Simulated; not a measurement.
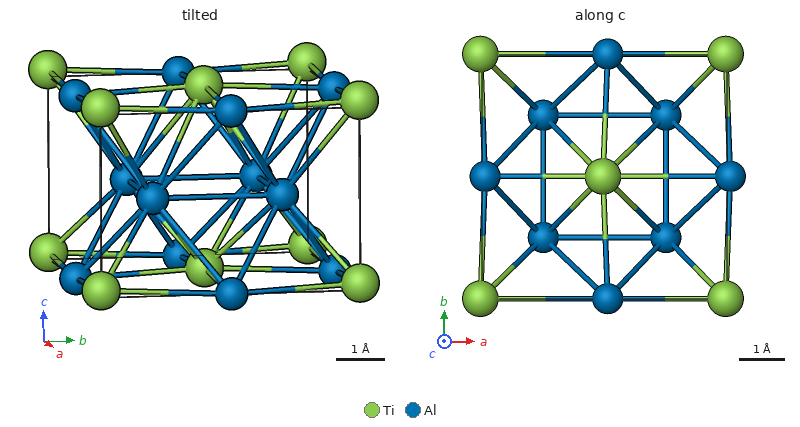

Ball-and-stick representation of a periodic structure, projected slightly off an axis and along the c axis. The frame is the conventional unit cell; atoms at its boundary are shown with their periodic copies. Cell: a = 5.571 Å, b = 5.557 Å, c = 3.875 Å, α = 90.00°, β = 91.34°, γ = 90.00°.

What can be read from this drawing?

It has the composition TiAl₃. The lattice is base-centred monoclinic and the space group Cm (No. 8). Cell content 2 Ti, 6 Al; Z = 2. Neighbours within bonding distance: Ti 12 and Al 12.

The initial geometry was a structure listed in the Materials Project. The cell was then strained or its atoms displaced on purpose. A calculation with the program used it as input.

At this level of theory the cell isn't at rest (compressed, at 8 GPa and force components up to 2.2 eV/Å), so its distances can differ from those at equilibrium, the more so the softer the solid.

Run time: the PBE single point behind this (4 atoms in its input) took 70 s (wall time) on one thread (processor not recorded). The command was `dft run input.yaml --threads 1 --pin off --max-ram 1331MiB --backend cpu --events-out ev --progress --plain --runs-dir out`. The program was a development build.
